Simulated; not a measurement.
```xyz
8

Na    4.308    4.578    4.868
Cl    6.935    4.351    4.552
Na    4.404    7.100    7.194
Cl    7.053    7.301    7.289
Na    6.836    4.655    7.190
Cl    4.206    4.471    7.522
Na    6.743    7.000    4.667
Cl    4.094    7.207    4.556
```

> Where will the first 4 clear peaks of this molecule's radial distribution curve from gas electron diffraction lie, and which pairs make them?

Peak 1, 2.66 Å: Cl–Na 2.66 Å (×12)
Peak 2, 3.44 Å: Na···Na 3.43–3.45 Å (×6)
Peak 3, 4.03 Å: Cl···Cl 4.02–4.04 Å (×6)
Peak 4, 4.57 Å: Cl···Na 4.56–4.58 Å (×4)

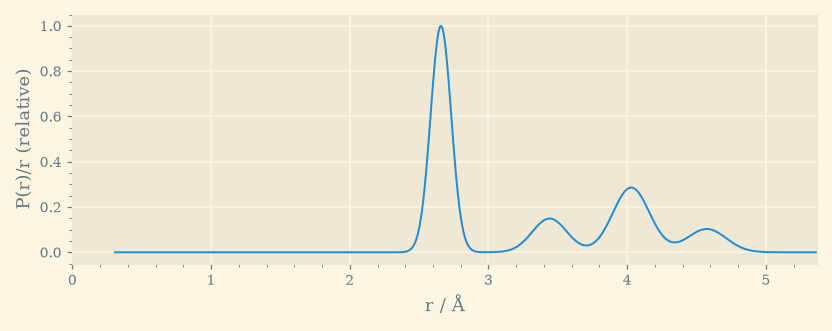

Simulated gas electron diffraction: radial distribution curve of NaCl. Each pair of atoms contributes with weight ZᵢZⱼ/r; damping constant 0.0015 Å²; vibrational amplitudes assumed, not computed: 0.05 Å for bonds, 0.078 Å for bonds to H, 0.06 + 0.015 r up to 0.15 Å for other pairs. The geometry is the end point of an optimisation (DFT PBE, scalar-relativistic, plane waves, PAW); it may be a saddle point or a higher isomer.

Run time: the PBE relaxation behind this (8 atoms in its input) took 6.8 s of wall time on 4 threads of Arm Neoverse V2, with a peak memory of 0.83 GiB. The host was shared, so the time is rough. The program was a development build.
